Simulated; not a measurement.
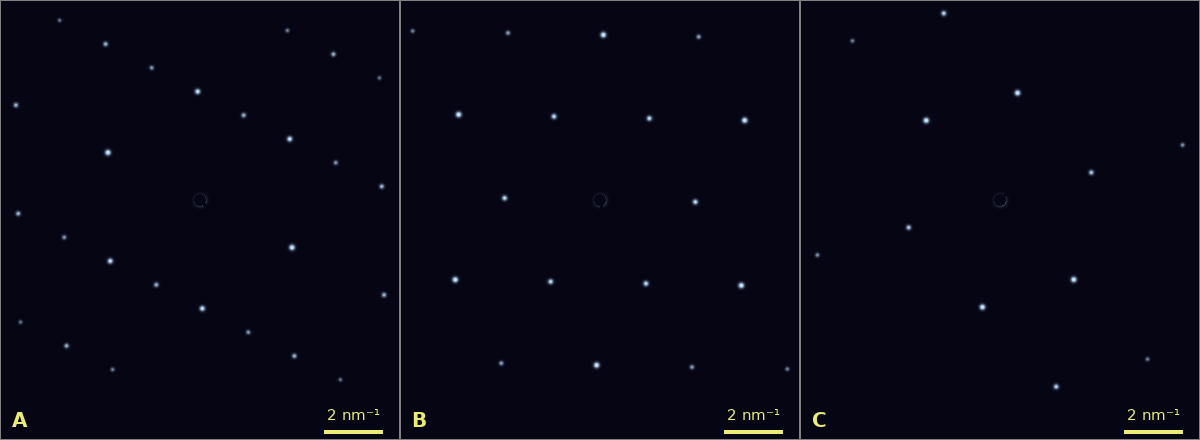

Computed electron diffraction patterns, 120 kV, single scattering only, B = 0.5 Å².

All three come from Tl, space group P6_3/mmc (No. 194), a = 3.459 Å, c = 5.518 Å (hexagonal axes). Structure: coordinates from a relaxation with DFT, PBEsol, plane waves (420 eV) with PAW, scalar-relativistic.

```
Tl
1.0
     3.45947    0.00000    0.00000
    -1.72973    2.99599    0.00000
     0.00000    0.00000    5.51774
Tl
2
Direct
  0.33333 0.66667 0.25000
  0.66667 0.33333 0.75000
```

> Assign the zone axes [001], [100], [101] to A, B and C.

A is [100]: rectangular net of 0 0 1 (itself extinct) at d = 5.52 Å and 0 1 0 at d = 3.00 Å, at 90.0°. B is [001]: hexagonal net of 1 -1 0 at d = 3.00 Å and 1 0 0 at d = 3.00 Å, at 60.0°. C is [101]: centred rectangular net of 0 1 0 at d = 3.00 Å and 1 0 -1 at d = 2.63 Å, at 63.9°.

A run of the PBEsol relaxation behind this (2 atoms in its input) took 1.6 s on 4 threads (processor not recorded). The program was a development build.
